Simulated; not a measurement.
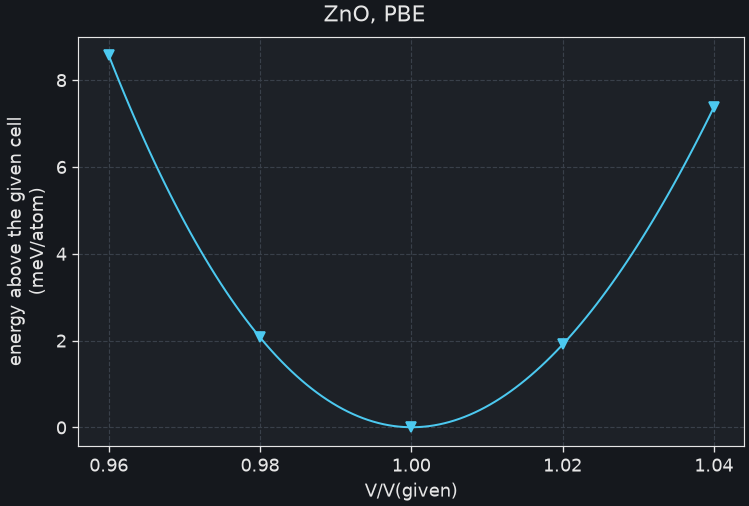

Energy above the given cell against V/V(given) for ZnO, space group P6_3mc (No. 186).

V(given) is 12.33 Å³/atom.

A third-order Birch–Murnaghan fit gives V0 = 12.33 Å³/atom, B0 = 129 GPa and B′ = 4.4. The energy above the given cell is 8.57 meV/atom at V/V(given) 0.96 and 7.37 meV/atom at 1.04; the lowest computed point is at V/V(given) 1.00 (0.00 meV/atom).

Calculation: plane-wave density functional theory, PAW datasets, Gaussian smearing 0.05 eV: equation of state, the given cell scaled in volume with shape and atoms relaxed at each volume (as far as symmetry leaves them free); third-order Birch-Murnaghan fit. Level: PBE, no spin polarisation.

- PAW set: soft_2
- wave cutoff: 420 eV
- k mesh: 12×12×8
- symmetry use: detected

Structure:
```
Zn O
1.0
     3.27944    0.00000    0.00000
    -1.63972    2.84008    0.00000
     0.00000    0.00000    5.29346
Zn O
2 2
Direct
  0.33333 0.66667 0.00151
  0.66667 0.33333 0.50151
  0.33333 0.66667 0.38059
  0.66667 0.33333 0.88059
```

One of the inputs:
```
crystal:
  lattice:
    - [3.2794401051, 0.0, 0.0]
    - [-1.6397200526, 2.8400784412, 0.0]
    - [0.0, 0.0, 5.2934578173]
  atoms:
    - { symbol: Zn, position: [0.3333333333, 0.6666666667, 0.0015089684] }
    - { symbol: Zn, position: [0.6666666667, 0.3333333333, 0.5015089684] }
    - { symbol: O, position: [0.3333333333, 0.6666666667, 0.3805910316] }
    - { symbol: O, position: [0.6666666667, 0.3333333333, 0.8805910316] }
basis:
  ecutwfc: 420
  ecutrho_ratio: 4
kpoints:
  mp_grid: { grid: [12, 12, 8] }
  band_path:
    path:
      - [[0.0, 0.0, 0.0], [0.5, 0.0, 0.0], [0.33333333, 0.33333333, 0.0], [0.0, 0.0, 0.0], [0.0, 0.0, 0.5], [0.5, 0.0, 0.5], [0.33333333, 0.33333333, 0.5], [0.0, 0.0, 0.5]]
      - [[0.5, 0.0, 0.5], [0.5, 0.0, 0.0]]
      - [[0.33333333, 0.33333333, 0.5], [0.33333333, 0.33333333, 0.0]]
    npoints: 14
hamiltonian:
  xc: pbe
scf:
  occupations: { method: gaussian, width: 0.05 }
  n_extra_bands: 15
output:
  forces: true
  stress: true
  eigenvalues: true
  populations: true
  dos: { projected: true, de: 0.02, nscf_kmesh: { grid: [18, 18, 12] } }
  bader: true
  write_density: true
  write_potential: true
  elf: true
  volumetric_format: npy
```

Launched with:
```bash
dft run input.yaml --threads 2 --pin off --max-ram 2662MiB --backend cpu --events-out ev --progress --plain --runs-dir out
```
